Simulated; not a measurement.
A periodic structure is given below.

```
Sn O
1.0
     3.20964    0.00000    0.00000
    -1.60482    2.77963    0.00000
     0.00000    0.00000   13.06486
Sn O
3 6
Direct
  0.66667 0.33333 0.33333
  0.33333 0.66667 0.66667
  0.00000 0.00000 0.00000
  0.33333 0.66667 0.40791
  0.00000 0.00000 0.25875
  0.00000 0.00000 0.74125
  0.66667 0.33333 0.59209
  0.66667 0.33333 0.07458
  0.33333 0.66667 0.92542
```

Give a crystallographic description of this input.

Chemical formula SnO2. The lattice is rhombohedral (trigonal R) and the space group R-3m (No. 166). In terms of structure types, this is cadmium chloride (CdCl₂) type. One cell contains 3 Sn, 6 O, 9 atoms in all. The coordination shell of Sn holds six O in a distorted octahedral arrangement at 2.09 Å. Each O atom is coordinated by three Sn in a trigonal pyramidal arrangement at 2.09 Å. The contacts within bonding distance build SnO2 layers parallel to (001).

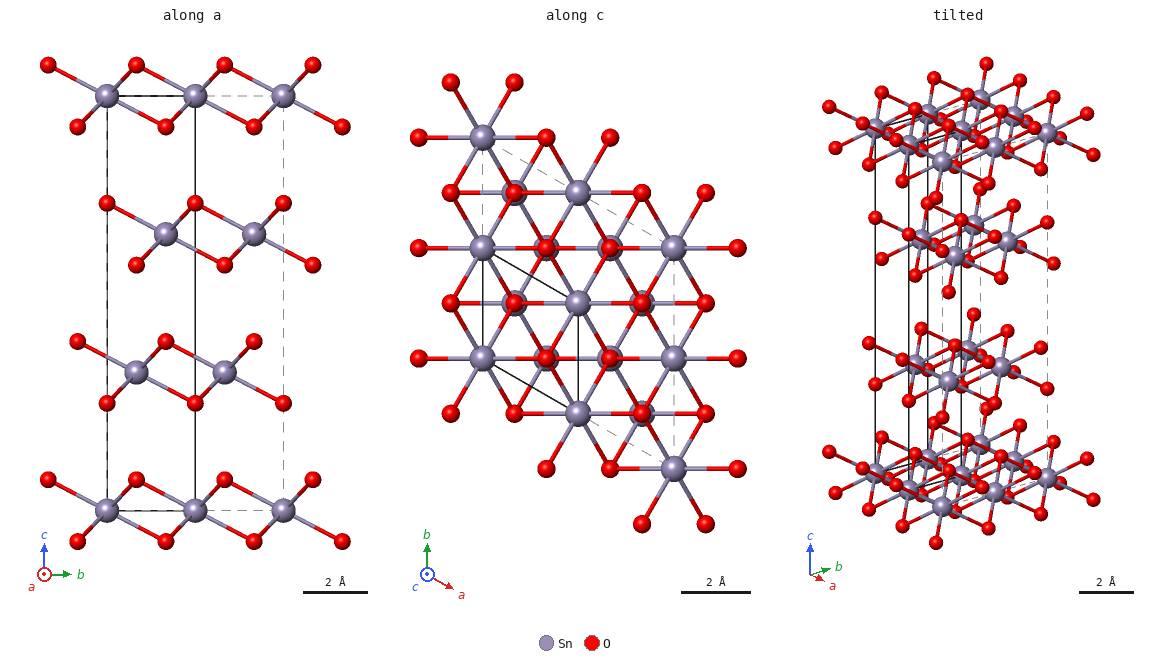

Shown here is a ball-and-stick view of the crystal, taken along the a axis, along the c axis and slightly off an axis. The drawing covers 2×2×1 cells, and the solid lines enclose one conventional unit cell. Some neighbours outside the box are added.

The structure was taken from a structure listed in the Materials Project. Earlier steps of the study, as a rule a relaxation of our own, may have changed the cell and positions, so they can lie some per cent off the listed ones. The program was used for an electronic-structure calculation on it.

Timing: a run of the r2SCAN single point behind this (3 atoms in its input) needed 18 s on one thread of virtual AMD Turin (Zen 5), with a peak memory of 0.54 GiB. Command: `dft run input.yaml --threads 1 --pin off --max-ram 2560MiB --backend cpu --events-out ev --progress --plain --runs-dir out`. The host was shared, so the time is rough. The program was a development build.
